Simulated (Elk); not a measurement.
# AgRh (P-6m2) in Elk: a series of runs

The runs below take AgRh through band structure, with PBEsol, LDA, PBE.

Program: Elk 11.2.3 (patched build). These are calculated values, not measurements. Logs are shortened: lines on timing, memory, paths and dates and some standing lists are left out, and cuts for length are marked.

## Step 1: Starting point

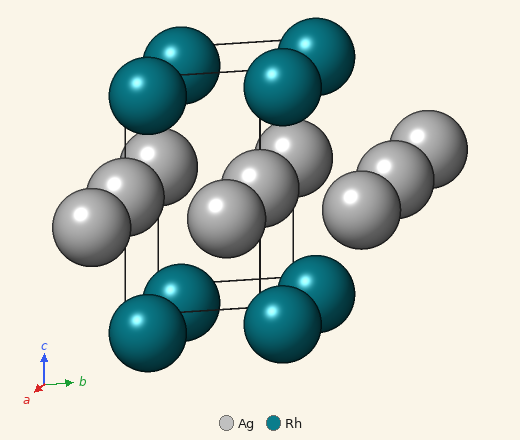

The structure, seen slightly off an axis (silver light grey, rhodium blue).

The cell comes from a database or a generator and needn't be the stable form of this composition.

## Step 2: Band structure, PBEsol

File elk.in:

```
tasks
  0
  21

xctype
  22

rgkmax
  8.0

gmaxvr
  14.0

lmaxapw
  10

lmaxo
  10

nrmtscf
  1.5

nempty
  8

epspot
  1e-06

epsengy
  1e-05

maxscl
  120

stype
  3

swidth
  0.001837466

tforce
  .true.

plot1d
  8 80
  0.0 0.0 0.0
  0.5 0.0 0.0
  0.3333333333 0.3333333333 0.0
  0.0 0.0 0.0
  0.0 0.0 0.5
  0.5 0.0 0.5
  0.3333333333 0.3333333333 0.5
  0.0 0.0 0.5

sppath
  './'

avec
  5.24888098461 0.00000000000 0.00000000000
  -2.62444049231 4.54566427416 0.00000000000
  0.00000000000 0.00000000000 9.08694082233

atoms
  2
  'Ag.in'
  1
  0.0000000000 0.0000000000 0.5000000000   0.000 0.000 0.000
  'Rh.in'
  1
  0.6666666667 0.3333333333 0.0000000000   0.000 0.000 0.000

ngridk
  11 11 6
```

File Ag.in:

```
 'Ag'                                       : spsymb
 'silver'                                   : spname
  -47.0000                                  : spzn
   196631.6998                              : spmass
  0.291730E-06    2.4600    45.2731    600    : rminsp, rmt, rmaxsp, nrmt
  15                                        : nstsp
   1   0   1   2.00000  T                   : nsp, lsp, ksp, occsp, spcore
   2   0   1   2.00000  T
   2   1   1   2.00000  T
   2   1   2   4.00000  T
   3   0   1   2.00000  T
   3   1   1   2.00000  T
   3   1   2   4.00000  T
   3   2   2   4.00000  T
   3   2   3   6.00000  T
   4   0   1   2.00000  F
   4   1   1   2.00000  F
   4   1   2   4.00000  F
   4   2   2   4.00000  F
   4   2   3   6.00000  F
   5   0   1   1.00000  F
   1                                        : apword
    0.1500   0  F                           : apwe0, apwdm, apwve
   0                                        : nlx
   6                                        : nlorb
   0   2                                    : lorbl, lorbord
    0.1500   0  F                           : lorbe0, lorbdm, lorbve
    0.1500   1  F
   1   2                                    : lorbl, lorbord
    0.1500   0  F                           : lorbe0, lorbdm, lorbve
    0.1500   1  F
   2   2                                    : lorbl, lorbord
    0.1500   0  F                           : lorbe0, lorbdm, lorbve
    0.1500   1  F
   0   2                                    : lorbl, lorbord
    0.1500   0  F                           : lorbe0, lorbdm, lorbve
   -3.4920   0  T
   1   2                                    : lorbl, lorbord
    0.1500   0  F                           : lorbe0, lorbdm, lorbve
   -2.0961   0  T
   2   2                                    : lorbl, lorbord
    0.1500   0  F                           : lorbe0, lorbdm, lorbve
   -0.2735   0  T
```

File Rh.in:

```
 'Rh'                                       : spsymb
 'rhodium'                                  : spname
  -45.0000                                  : spzn
   187585.2511                              : spmass
  0.298142E-06    2.4600    45.1320    600    : rminsp, rmt, rmaxsp, nrmt
  15                                        : nstsp
   1   0   1   2.00000  T                   : nsp, lsp, ksp, occsp, spcore
   2   0   1   2.00000  T
   2   1   1   2.00000  T
   2   1   2   4.00000  T
   3   0   1   2.00000  T
   3   1   1   2.00000  T
   3   1   2   4.00000  T
   3   2   2   4.00000  T
   3   2   3   6.00000  T
   4   0   1   2.00000  F
   4   1   1   2.00000  F
   4   1   2   4.00000  F
   4   2   2   4.00000  F
   4   2   3   4.00000  F
   5   0   1   1.00000  F
   1                                        : apword
    0.1500   0  F                           : apwe0, apwdm, apwve
   0                                        : nlx
   6                                        : nlorb
   0   2                                    : lorbl, lorbord
    0.1500   0  F                           : lorbe0, lorbdm, lorbve
    0.1500   1  F
   1   2                                    : lorbl, lorbord
    0.1500   0  F                           : lorbe0, lorbdm, lorbve
    0.1500   1  F
   2   2                                    : lorbl, lorbord
    0.1500   0  F                           : lorbe0, lorbdm, lorbve
    0.1500   1  F
   0   2                                    : lorbl, lorbord
    0.1500   0  F                           : lorbe0, lorbdm, lorbve
   -3.0301   0  T
   1   2                                    : lorbl, lorbord
    0.1500   0  F                           : lorbe0, lorbdm, lorbve
   -1.8089   0  T
   2   2                                    : lorbl, lorbord
    0.1500   0  F                           : lorbe0, lorbdm, lorbve
   -0.2190   0  T
```

Potentials or basis: APW+lo.

Launch:

```
$ OMP_NUM_THREADS=2 elk
```

INFO.OUT:

```text
┌─────────────────────────┐
│ Elk code version 11.2.3 │
└─────────────────────────┘

All units are atomic (Hartree, Bohr, etc.)

┌─────────────────────────────────────────────────┐
│ Ground-state run starting from atomic densities │
└─────────────────────────────────────────────────┘

Lattice vectors :
   5.248880985       0.000000000       0.000000000
  -2.624440492       4.545664274       0.000000000
   0.000000000       0.000000000       9.086940822

Reciprocal lattice vectors :
   1.197052348      0.6911184954      -0.000000000
   0.000000000       1.382236991       0.000000000
   0.000000000      -0.000000000      0.6914522093

Unit cell volume      :    216.8112346
Brillouin zone volume :    1.144083764

Muffin-tin inner radius fraction :   0.1000000000E-01

Nuclei treated as point charges

Species : 1 (Ag)
 parameters loaded from : Ag.in
 name : silver
 nuclear charge    :   -47.00000000
 electronic charge :    47.00000000
 atomic mass :    196631.6998
 muffin-tin radius :    2.460000000
 number of radial points in muffin-tin :    897
 inner part over the whole radius :   0.9876961862E-02
 number on inner part of muffin-tin    :    644
 approximate nuclear radius :   0.8648227117E-04
 number of mesh points to nuclear radius :    335
 atomic positions (lattice), magnetic fields (Cartesian) :
  1 :   0.00000000  0.00000000  0.00000000    0.00000000  0.00000000  0.00000000

Species : 2 (Rh)
 parameters loaded from : Rh.in
 name : rhodium
 nuclear charge    :   -45.00000000
 electronic charge :    45.00000000
 atomic mass :    187585.2511
 muffin-tin radius :    2.460000000
 number of radial points in muffin-tin :    897
 inner part over the whole radius :   0.9937782709E-02
 number on inner part of muffin-tin    :    644
 approximate nuclear radius :   0.8524867730E-04
 number of mesh points to nuclear radius :    334
 atomic positions (lattice), magnetic fields (Cartesian) :
  1 :   0.66666667  0.33333333  0.50000000    0.00000000  0.00000000  0.00000000

Total number of atoms per unit cell :    2
Total muffin-tin volume :    124.7165034
 ratio of muffin-tin to unit cell volume :   0.5752308160

Spin treatment :
 spin-unpolarised

Number of Bravais lattice symmetries :   24
Number of crystal symmetries         :   12
Crystal has no inversion symmetry
Complex Hermitian eigensolver will be used

k-point grid :     11    11     6
k-point offset :    0.000000000       0.000000000       0.000000000
k-point set is reduced with full crystal symmetry group
Total number of k-points :      104

Muffin-tin radius times maximum |G+k| :    8.000000000
 using average radius
Maximum |G+k| for APW functions       :    3.252032520
Maximum (1/2)|G+k|²                   :    5.287857757
Maximum |G| for potential and density :    14.00000000
Constant for pseudocharge density :    9
 order of it for each species :   16  16
 order of it for pair densities of each species (exact exchange by exxq0 0: 20) :   13  13
Radial integration step length :    1

G-vector grid sizes :     24    24    42
Number of G-vectors :    10007

Maximum angular momentum used for
 APW functions            :   10
 outer part of muffin-tin :   10
 inner part of muffin-tin :    2

Total nuclear charge    :   -92.00000000
Total core charge       :    56.00000000
Total valence charge    :    36.00000000
Total excess charge     :    0.000000000
Total electronic charge :    92.00000000

Effective Wigner radius, rₛ :   0.8255342864

Number of empty states         :     16
Total number of valence states :     35
Total number of core states    :     56

Third-order local-orbitals added for an l without core states : T
Total number of local-orbitals :     36

Exchange-correlation functional :     22     0     0
 PBEsol, Phys. Rev. Lett. 100, 136406 (2008)
 gradient requirement :    1
 generalised gradient approximation (GGA)
[... 18 lines left out ...]

Energies :
 Fermi                       :     0.15617397941784
 sum of occupied eigenvalues :     -6043.9778683923
 electron kinetic            :      10535.204092822
 core electron kinetic       :      10196.943617818
 Coulomb                     :     -20350.504869496
 Coulomb potential           :     -16214.912655148
 nuclear-nuclear             :     -1281.2830059820
 electron-nuclear            :     -21962.770931432
 Madelung                    :     -12243.048541922
 xc potential                :     -364.26930606673
 exchange                    :     -277.26591841686
 correlation                 :     -5.5561066824514
 electron entropic           :    -0.10742997705843E-02
 total energy                :     -10098.123876073

Density of states at Fermi energy :    99.33840493
 (states/Hartree/unit cell)

Estimated indirect band gap :   0.5107356372E-03
 from k-point 79 to k-point 8
Estimated direct band gap   :   0.5792472302E-02
 at k-point 68

Charges :
 core                        :    56.00000000
 valence                     :    36.00000000
 interstitial                :    3.104137802
 muffin-tins (core leakage)
  species : 1 (Ag)
   atom 1                    :    45.39354614     ( -0.1133691132E-05)
  species : 2 (Rh)
   atom 1                    :    43.50231605     ( -0.1089437085E-05)
 total in muffin-tins        :    88.89586220
 total calculated charge     :    92.00000876
 total charge                :    92.00000000
 error                       :   0.8761594813E-05

┌─────────────────┐
│ Loop number : 2 │
└─────────────────┘

Energies :
 Fermi                       :     0.15704652614920
 sum of occupied eigenvalues :     -6044.0387793159
 electron kinetic            :      10535.453631063
 core electron kinetic       :      10197.021657944
 Coulomb                     :     -20350.781014801
 Coulomb potential           :     -16214.732078361
 nuclear-nuclear             :     -1281.2830059820
 electron-nuclear            :     -21963.510559431
 Madelung                    :     -12243.414975621
 xc potential                :     -364.76033201790
 exchange                    :     -277.28407401036
 correlation                 :     -5.5562133848258
 electron entropic           :    -0.10624145936261E-02
 total energy                :     -10098.168733548

Density of states at Fermi energy :    98.36052181
 (states/Hartree/unit cell)

Estimated indirect band gap :   0.1805113186E-03
 from k-point 79 to k-point 5
Estimated direct band gap   :   0.6372516758E-02
 at k-point 54

Charges :
 core                        :    56.00000000
 valence                     :    36.00000000
 interstitial                :    3.096196537
 muffin-tins (core leakage)
  species : 1 (Ag)
   atom 1                    :    45.40856601     ( -0.1133701250E-05)
  species : 2 (Rh)
   atom 1                    :    43.49523746     ( -0.1089491725E-05)
 total in muffin-tins        :    88.90380346
 total calculated charge     :    92.00000871
 total charge                :    92.00000000
 error                       :   0.8708560671E-05

RMS change in Kohn-Sham potential (target) :   0.1345212125     (  0.1000000000E-05)
Absolute change in total energy (target)   :   0.4485747524E-01 (  0.1000000000E-04)

[... 13 loops left out; their totals and residuals stand in TOTENERGY.OUT and RMSDVS.OUT ...]

┌──────────────────┐
│ Loop number : 16 │
└──────────────────┘

Energies :
 Fermi                       :     0.28878645861204
 sum of occupied eigenvalues :     -6035.3984867975
 electron kinetic            :      10544.801766599
 core electron kinetic       :      10197.203818295
 Coulomb                     :     -20359.016410268
 Coulomb potential           :     -16207.644412275
 nuclear-nuclear             :     -1281.2830059820
 electron-nuclear            :     -21987.421118966
 Madelung                    :     -12255.194204130
 xc potential                :     -372.55584112168
 exchange                    :     -277.90588879292
 correlation                 :     -5.5592652142573
 electron entropic           :    -0.92943355896689E-03
 total energy                :     -10097.680727109

Density of states at Fermi energy :    82.38568288
 (states/Hartree/unit cell)

Estimated indirect band gap :   0.1534268768E-02
 from k-point 19 to k-point 9
Estimated direct band gap   :   0.5004300615E-02
 at k-point 90

Charges :
 core                        :    56.00000000
 valence                     :    36.00000000
 interstitial                :    2.772812458
 muffin-tins (core leakage)
  species : 1 (Ag)
   atom 1                    :    45.69732133     ( -0.1133938103E-05)
  species : 2 (Rh)
   atom 1                    :    43.52986621     ( -0.1091621534E-05)
 total in muffin-tins        :    89.22718754
 total calculated charge     :    92.00000734
 total charge                :    92.00000000
 error                       :   0.7335530697E-05

RMS change in Kohn-Sham potential (target) :   0.8648595472E-07 (  0.1000000000E-05)
Absolute change in total energy (target)   :   0.8973582226E-05 (  0.1000000000E-04)

Convergence targets achieved

┌──────────────────┐
│ Loop number : 17 │
└──────────────────┘

Energies :
 Fermi                       :     0.28878642048499
 sum of occupied eigenvalues :     -6035.3984914970
 electron kinetic            :      10544.801764382
 core electron kinetic       :      10197.203816163
 Coulomb                     :     -20359.016409537
 Coulomb potential           :     -16207.644411748
 nuclear-nuclear             :     -1281.2830059820
 electron-nuclear            :     -21987.421118527
 Madelung                    :     -12255.194203663
 xc potential                :     -372.55584413093
 exchange                    :     -277.90588880008
 correlation                 :     -5.5592652115500
 electron entropic           :    -0.92943361813850E-03
 total energy                :     -10097.680728601

Density of states at Fermi energy :    82.38568793
 (states/Hartree/unit cell)

Estimated indirect band gap :   0.1534268776E-02
 from k-point 19 to k-point 4
Estimated direct band gap   :   0.5004300921E-02
 at k-point 90

Charges :
 core                        :    56.00000000
 valence                     :    36.00000000
 interstitial                :    2.772812335
 muffin-tins (core leakage)
  species : 1 (Ag)
   atom 1                    :    45.69732132     ( -0.1133937729E-05)
  species : 2 (Rh)
   atom 1                    :    43.52986634     ( -0.1091622700E-05)
 total in muffin-tins        :    89.22718766
 total calculated charge     :    92.00000734
 total charge                :    92.00000000
 error                       :   0.7335531819E-05

┌──────────────────────────────┐
│ Self-consistent loop stopped │
└──────────────────────────────┘

Wrote STATE.OUT

Warning : forces can be off the total's slope at a low rgkmax or by a GGA

Forces :
 species :    1 (Ag)
  atom :    1
   Hellmann-Feynman          :     0.00000000    0.00000000    0.00000000
   IBS                       :    -0.00000000   -0.00000000    0.00000000
   total force               :     0.00000000    0.00000000    0.00000000
   total magnitude           :     0.00000000
 species :    2 (Rh)
  atom :    1
   Hellmann-Feynman          :    -0.00000000   -0.00000000    0.00000000
   IBS                       :     0.00000000    0.00000000    0.00000000
   total force               :    -0.00000000    0.00000000    0.00000000
   total magnitude           :     0.00000000
```

It took 50 s on 2 threads of AMD EPYC 7R13 (Zen 3), shared host; peak memory 0.13 GiB.

What came out:

```yaml
Free_energy: -274771.8905 eV
Band_gap_along_the_path: none (metal or under the smearing width)
Density_of_states_at_the_Fermi_level: 3.03 states/eV per cell
```

Levels at the corners of the path, in eV from the Fermi level:
```csv
point,band 16,band 17,band 18,band 19,band 20,band 21
Γ,-1.80,-1.80,0.11,0.13,0.13,5.31
M,-1.62,-0.08,1.12,1.83,3.98,8.42
K,-1.30,-0.92,-0.53,5.20,5.39,5.61
Γ,-1.80,-1.80,0.11,0.13,0.13,5.31
A,-2.48,-1.59,-1.59,0.11,0.11,11.60
L,-0.58,-0.17,1.13,1.67,2.43,6.46
H,-1.73,-1.14,0.03,5.45,6.93,7.19
A,-2.48,-1.59,-1.59,0.11,0.11,11.60
```

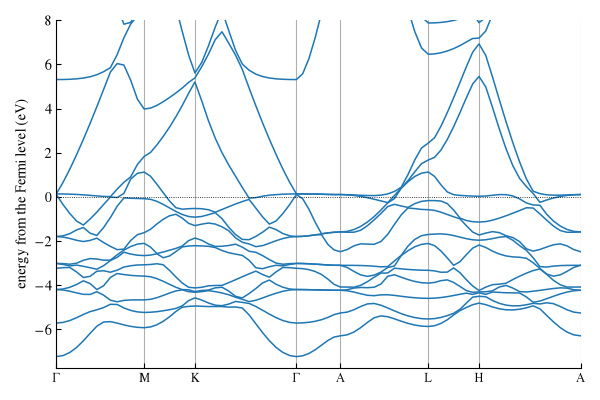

Bands along the path. Deeper bands lie below the picture.

[end of part 1 of 2]
